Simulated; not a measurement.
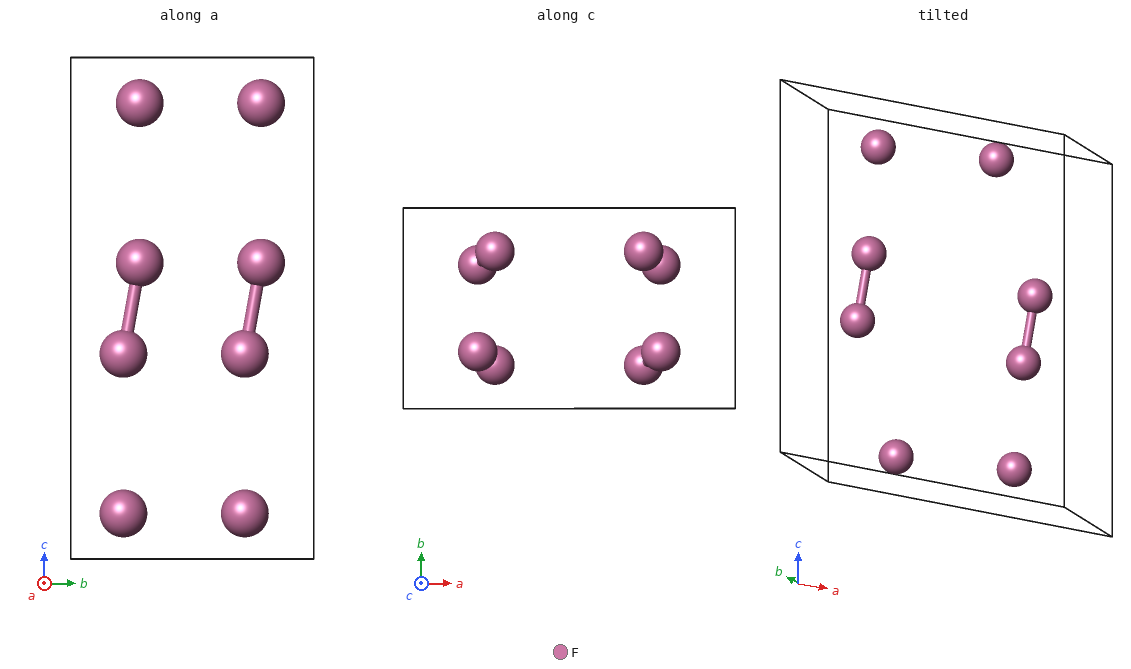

The image is a ball-and-stick drawing of a crystal, viewed along the a axis, along the c axis and slightly off an axis. The frame is the conventional unit cell; atoms at its boundary are shown with their periodic copies.

Cell parameters: a = 6.356 Å, b = 3.739 Å, c = 7.936 Å, α = 90.00°, β = 103.32°, γ = 90.00°.

A stick is drawn for F–F up to 1.64 Å (cut-off distances).

> Determine the atoms per cell.

8 (fluorine), counting shared atoms by their share.

> Which space group does it belong to?

C2/c (No. 15), with F on 8f.

> Describe the environment of the F atoms.

One F at about 1.4 Å.

Its origin is a measured structure from the Crystallography Open Database. A relaxation with DFT, RPBE, plane waves (420 eV) with PAW, scalar-relativistic was begun but didn't finish; this is its last step.

Run time: the RPBE relaxation behind this (4 atoms in its input) lasted 54 s of wall time on 2 threads (processor not recorded). The program was a development build.
